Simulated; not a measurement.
## Energy of Ge along a shift of atoms along one path

System: Ge (C2/m, 2 atoms in the cell).
Method: DFT PBEsol, scalar-relativistic, plane waves, PAW, no spin polarisation.

The 5 runs differ only in the geometry, by a shift of atoms along one path in a fixed cell. The shift s is measured from run 3: Ge1 moves along the Cartesian direction (0.00, 0.00, 1.00). The structure derives from a Materials Project entry.

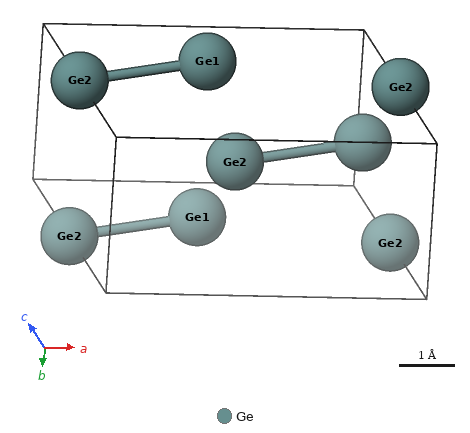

Figure 1. The structure of run 3 (ball-and-stick view of the cell 2 times as large as that of the calculation, set on its symmetry axes, seen at an oblique angle; bonded neighbours outside the cell are drawn too; atoms are numbered from 1 in the order of the input). An atom can appear more than once, as a periodic image.

**Input of run 3**
```yaml
crystal:
  lattice:
    - [-2.574489719, 2.574489719, 1.3974126432]
    - [2.574489719, -2.574489719, 1.3974126432]
    - [2.574489719, 2.574489719, -1.3974126432]
  atoms:
    - { symbol: Ge, position: [0.25, 0.6917360268, 0.4417360268] }
    - { symbol: Ge, position: [0.5, 0.5, 0.0] }
basis:
  ecutwfc: 420
kpoints:
  mp_grid: { grid: [20, 20, 20] }
hamiltonian:
  xc: pbesol
scf:
  occupations: { method: gaussian, width: 0.15 }
output:
  forces: true
  stress: true
  eigenvalues: true
```

Command:
```bash
dft run input.yaml --threads 1 --pin off --max-ram 2560MiB --backend cpu --events-out ev --progress --plain --runs-dir out
```

Run 4 differs from it as follows:
```diff
-    - { symbol: Ge, position: [0.25, 0.6917360268, 0.4417360268] }
+    - { symbol: Ge, position: [0.3036706179, 0.7454066447, 0.4417360268] }
```

**Results, with one run withheld**

| run | shift s of Ge1 (Å) | free energy per atom, from the lowest run given (meV) | pressure (GPa) | force along the path (eV/Å) |
| --- | --- | --- | --- | --- |
| 1 | −0.3000 | 0.00 | 2.01 | −0.173 |
| 2 | −0.1500 | 16.74 | 2.26 | −0.277 |
| 3 | 0.0000 | 41.65 | 2.66 | −0.384 |
| 4 | 0.1500 | ? | ? | ? |
| 5 | 0.3000 | 107.62 | 3.72 | −0.442 |

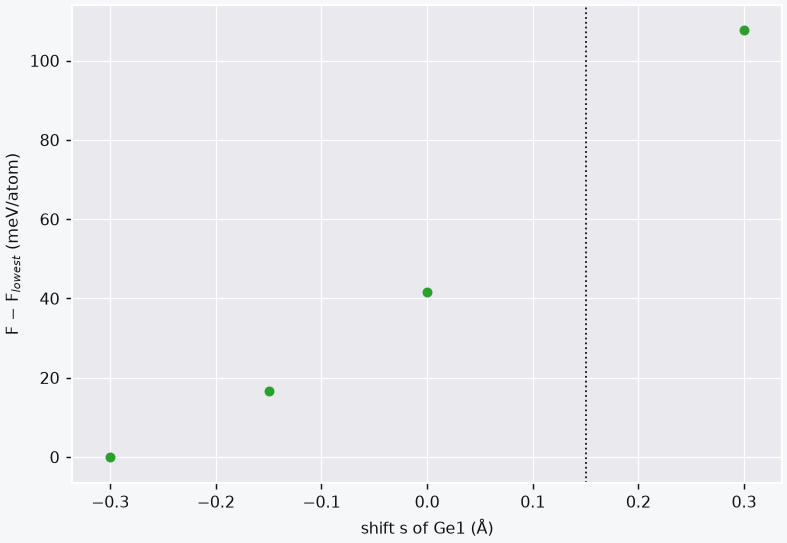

Figure 2. Free energy per atom of the runs given; the dotted line marks run 4.

Estimate the energy of run 4 from the others.

A quadratic polynomial in the coordinate, fitted to the 4 runs given, misses them by at most 0.61 meV per atom. With x = s + 0.0375, it reads F = 34.645 + 169.42 x + 139.33 x² (meV per atom). At run 4 it gives 71.31 meV per atom, and the run itself gives 73.42. The slope of the fit gives a force −dF/ds of −0.443 eV/Å along the path (summed over the atoms that move), and the printed forces give −0.454 eV/Å. The fit has no minimum inside this range.

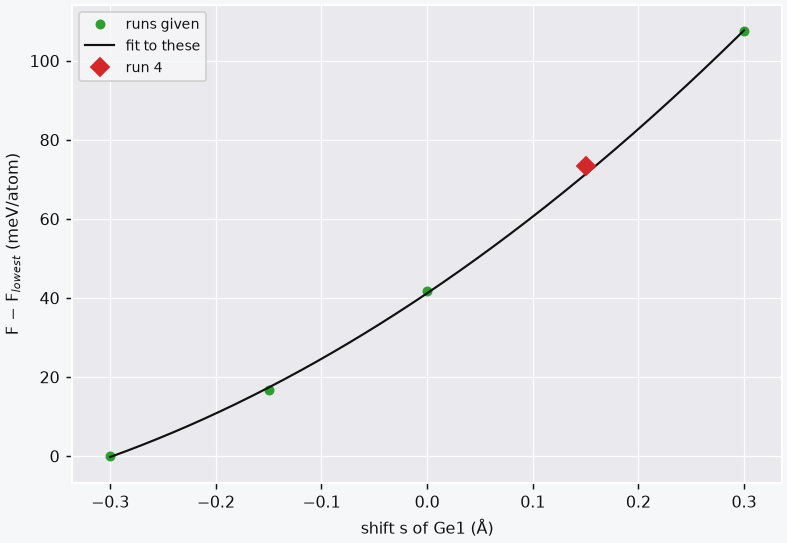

Figure 3. The fit and the withheld run.

**Output, shortened to warnings, some set-up lines, iterations and results (run 4)**
```
Basis set: ecut = 420 eV, 733 PW (Γ), exchange–correlation on 54×54×54 points (8 copies of the dense FFT grid, shifted against one another)
Symmetry: 4 space group operations
k-points: 2112 of 8000
Initial density: superposition of atomic densities (neutral atoms: chi_scale 0, normalization atom), corrected by the library's trained network
[...]
SCF iter   1: F=—  HF=-8506.401284 eV  |F-HF|=—  |Δ(HF+E_count)|=         —  Δρ=2.25e-3  dr2=1.18e-3  ethr=1.77e-3  ⟨swp⟩=5.1  Hψ=158051  notcnv=0
SCF iter   2: F=—  HF=-8506.400070 eV  |F-HF|=—  |Δ(HF+E_count)|=   1.21e-3  Δρ=1.09e-3  dr2=3.28e-4  ethr=4.22e-6  ⟨swp⟩=2.0  Hψ=82819  notcnv=0
SCF iter   3: F=—  HF=-8506.400067 eV  |F-HF|=—  |Δ(HF+E_count)|=   3.40e-6  Δρ=5.73e-4  dr2=1.06e-4  ethr=1.17e-6  ⟨swp⟩=1.0  Hψ=37815  notcnv=0
SCF iter   4: F=—  HF=-8506.400059 eV  |F-HF|=—  |Δ(HF+E_count)|=   7.08e-6  Δρ=8.53e-5  dr2=2.45e-6  ethr=3.79e-7  ⟨swp⟩=2.3  Hψ=50579  notcnv=0
SCF iter   5: F=—  HF=-8506.400048 eV  |F-HF|=—  |Δ(HF+E_count)|=   1.13e-5  Δρ=1.44e-5  dr2=6.18e-8  ethr=8.75e-9  ⟨swp⟩=3.0  Hψ=68862  notcnv=0
SCF iter   6: F=-8506.400048 eV  HF=-8506.400048 eV  |F-HF|=4.35e-10  |Δ(HF+E_count)|=   1.03e-9  Δρ=3.50e-6  dr2=2.88e-9  ethr=2.21e-10  ⟨swp⟩=3.2  Hψ=124471  notcnv=0
SCF 1 converged in 6 iterations: F = -8506.400048 eV  dr2 = 2.88e-9
SCF converged after 6 iterations
Free energy (F): -8506.400048 eV
Harris-Foulkes:  -8506.400048 eV  (|F-HF|=4.35e-10)
Internal energy: -8506.390924 eV  (E = F + TS)
E sigma→0 (E₀):  -8506.395486 eV
Entropy (-TS):   -0.009124 eV (-4.562 meV/atom)
Fermi energy:    11.014745 eV
--- Per-component energies (eV) ---
  E_band       = -227.016103
  E_kinetic    = 223.086659
  E_local      = -4337.600553  (includes V_loc(G=0)·N_el)
  E_nonlocal   = 836.662516
  E_hartree    = 1900.104244
  E_xc         = -150.825392
  E_vxc        = -130.480841  (∫ρ·V_xc dr)
  E_paw        = -3954.104161  (= ΣΔE_a)
  E_vpaw       = -618.895022  (= ΣTr[D̂ρ^β])
  E_aug_tail   = 0.000621  (compensation charges beyond the density's cutoff)
  E_ewald      = -3025.550731
  E_core_change = 1.835872  (= ΣΔE_core)
  E_smearing   = -0.009124  (= −TS)
  E_closure    = -0.000000  (closes the sum)
  Σ components = -8506.400048   (vs F -8506.400048, Δ=0.00e0)
--- Forces (eV/Å), atoms counted from 1 ---
  atom   1  Ge     1.97573391     0.00000000    -0.45401313
  atom   2  Ge    -1.97573391     0.00000000     0.45401313
  max |Σ_I F_I| component: 0.00e0 eV/Å
--- Stress (GPa, compression-positive) ---
       13.350162       0.000000      -2.611579
        0.000000      -4.623422       0.000000
       -2.611579       0.000000       0.786877
  P = ⅓ Tr σ = 3.1712 GPa (31.712 kbar)
```

Time and hardware: 5 timed runs behind this (PBEsol single point; inputs of 2 atoms) took 41 to 43 s of wall time each (median 43 s), on one thread of Intel Xeon Platinum 8488C (Sapphire Rapids). The hosts were shared with other jobs. The program was a development build.
